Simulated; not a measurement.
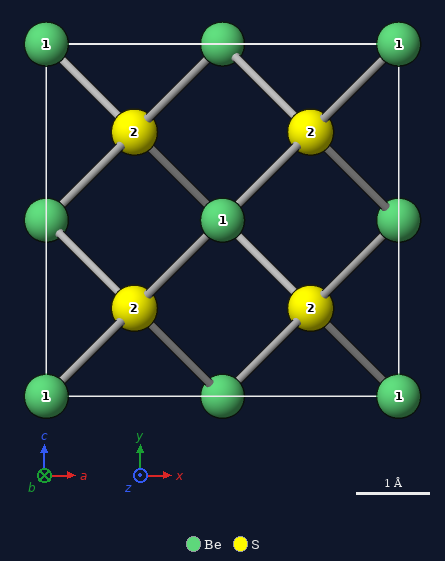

A crystal of BeS (F-43m): the cell is strained in shear in the xy plane, with the atoms kept at their fractional coordinates. x, y and z are the Cartesian axes of the input. The picture shows the reference cell. Style: ball-and-stick. Shown: the conventional cell (4 times the calculation's cell), along the b axis. Lengths and directions refer to the drawn axes.

The calculation used DFT r2SCAN, scalar-relativistic, plane waves, PAW. Settings: plane-wave cutoff 500 eV; k-point mesh 8 × 8 × 8; occupations gaussian; smearing width 0.05 eV; no spin polarisation. Energies (free energies at the smearing named) are counted from the cell as listed in its source, which wasn't relaxed.

```
Be S
1.0
     0.00000    2.42500    2.42500
     2.42500    0.00000    2.42500
     2.42500    2.42500    0.00000
Be S
1 1
Direct
  0.00000 0.00000 0.00000
  0.75000 0.75000 0.75000
```

Q: Predict the energy profile (the strain: −0.0600, −0.0450, −0.0300, −0.0150, 0.0000, 0.0150, 0.0300, 0.0450, 0.0525, 0.0600).

A:
```
engineering shear strain  ΔE (meV/atom)
                 −0.0600           16.4
                 −0.0450            9.2
                 −0.0300            4.1
                 −0.0150            1.0
                  0.0000            0.0
                  0.0150            1.0
                  0.0300            4.1
                  0.0450            9.2
                  0.0525           12.5
                  0.0600           16.4
```

Points that are alike by symmetry were computed once.

The lowest computed point lies at the strain 0.00 (0.0 meV/atom). The end points stand at 16.4 meV/atom (−0.06) and 16.4 meV/atom (0.06). The unrelaxed reference is under a pressure of 1.1 GPa. The distortion takes the space group from F-43m to Imm2. At the strain −0.06 the cell of the drawing goes a 4.850 → 4.852 Å, c 4.850 → 4.852 Å, β 90.0° → 93.4°.

The computed profile (hollow markers are points alike by symmetry):

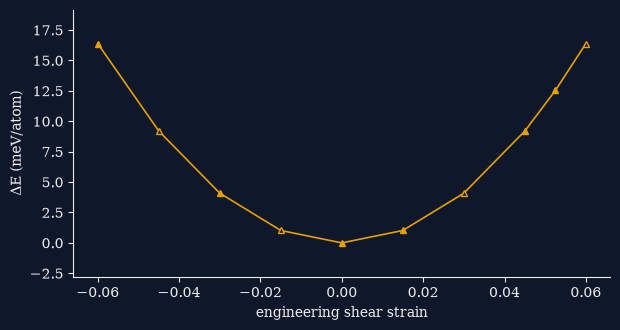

Run times: 6 of the runs behind this (r2SCAN single point; inputs of 2 atoms) took 2.5 to 6.5 s of wall time each (median 6.3 s), on one thread (processor not recorded). The program was a development build.
